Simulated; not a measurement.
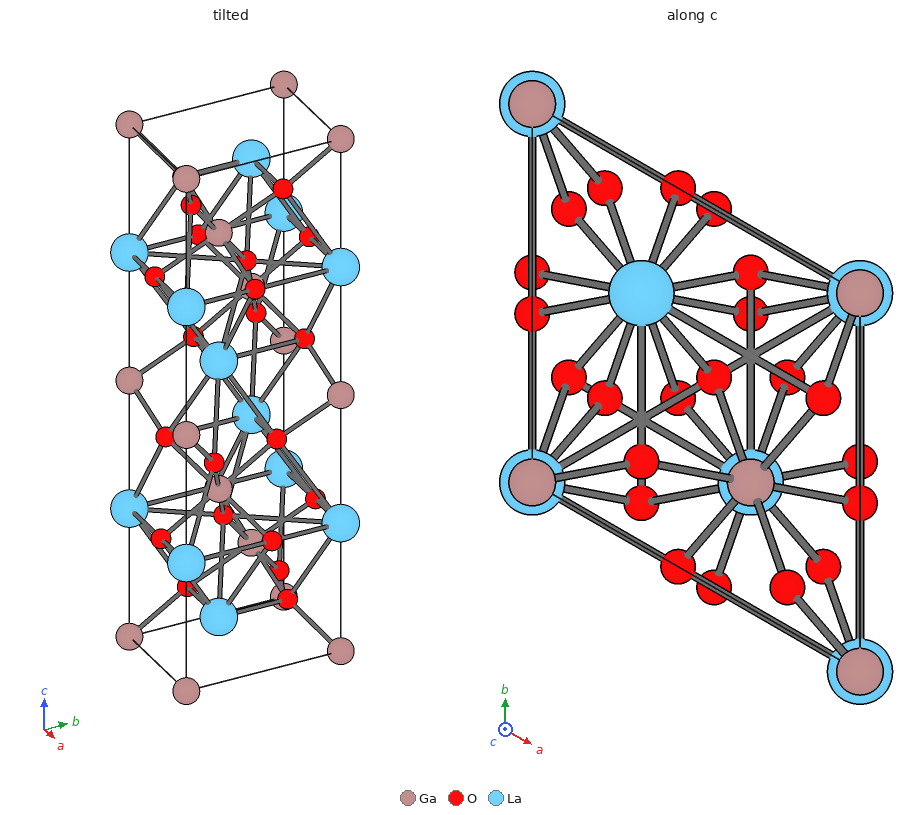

Ball-and-stick drawing of the structure, looking slightly off an axis and along the c axis. The frame is the conventional unit cell; atoms at its boundary are shown with their periodic copies. Cell: a = 5.58 Å, b = 5.58 Å, c = 13.53 Å, α = 90.00°, β = 90.00°, γ = 120.00°.

Shown is a structure as deposited in the Crystallography Open Database, scaled to 102.2 % of the listed volume, as it stood before any relaxation. It went into a calculation with the program.

Q: Describe the crystal.

A: It has the composition LaGaO3. Symmetry: R-3c (No. 167), rhombohedral (trigonal R) lattice. One cell contains 6 La, 6 Ga, 18 O, 30 atoms in all. By contacts within bonding range, the coordination numbers are La 12, Ga 6 and O 6.

Calculation details: DFT, PAW plane waves, PBE; plane-wave cutoff 420 eV, k-points about 0.23 Å⁻¹ apart, cold smearing of 0.18 eV, no spin polarisation.

Q: Is it conducting or gapped at this level?

A: An insulator at this level, with a gap of 3.39 eV on the k-mesh.

Q: What charge does Bader's analysis assign to each element?

A: La +2.09 e; Ga +1.90 e; O -1.33 e.

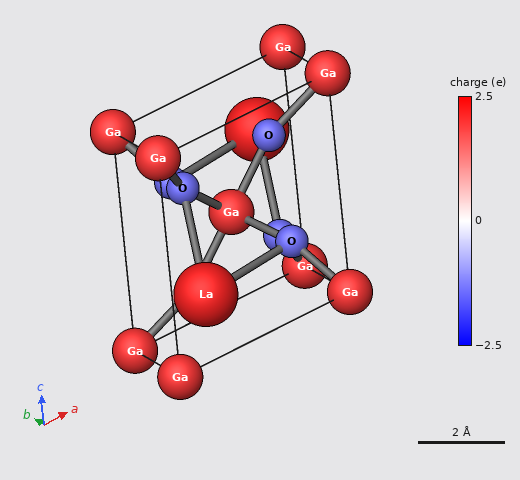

The atoms coloured by those charges. The run's cell of 10 atoms is drawn, so axes and origin can differ from the first picture.

Q: Does this geometry sit at a stationary point of the energy?

A: No. The largest force is 0.28 eV/Å, on O. The pressure is -1.3 GPa, so the cell would contract.

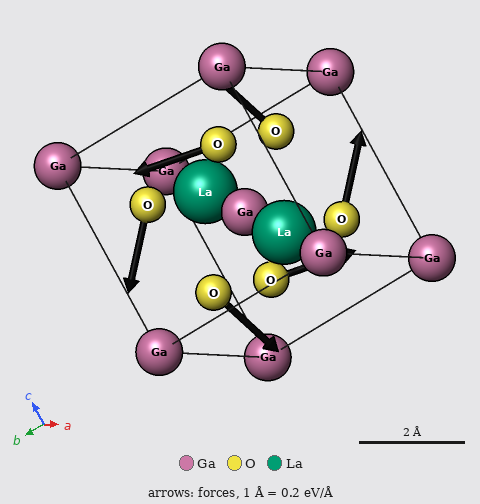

The forces as arrows. The run's cell of 10 atoms is drawn, so axes and origin can differ from the first picture.

The run behind this (10 atoms in its input) took 73 s of wall time on one thread (processor not recorded). The program was a development build.
